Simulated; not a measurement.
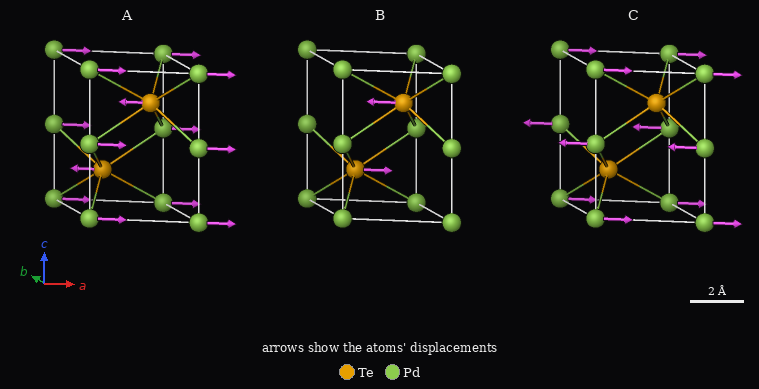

Three optical modes of solid TePd at the zone centre, in no order (one member of each degenerate set). The pink arrows give the relative displacements of the atoms. Style: ball-and-stick. Shown: the cell of the calculation, slightly off an axis.

These are results of DFT PBE, scalar-relativistic, plane waves, PAW, not measurements. (plane-wave cutoff 420 eV; k-point mesh 12 × 12 × 8; occupations fermi dirac; smearing width 0.15 eV; no spin polarisation)

The frequencies depend somewhat on the k-mesh and the smearing.

Order them from the lowest to the highest frequency (imaginary ones first).

C (73 cm⁻¹), B (97 cm⁻¹), A (122 cm⁻¹). C, E₂u: The Te atoms stay at rest; all motion is along a; atoms of one kind move against one another, with no net shift of their sublattice. B, E₂g: The Pd atoms stay at rest; all motion is along a; atoms of one kind move against one another, with no net shift of their sublattice. A, E₁u: The Pd sublattice moves against the Te sublattice, along a; the kinetic energy is shared as Pd 55 %, Te 45 %. The crystal is metallic in this run.
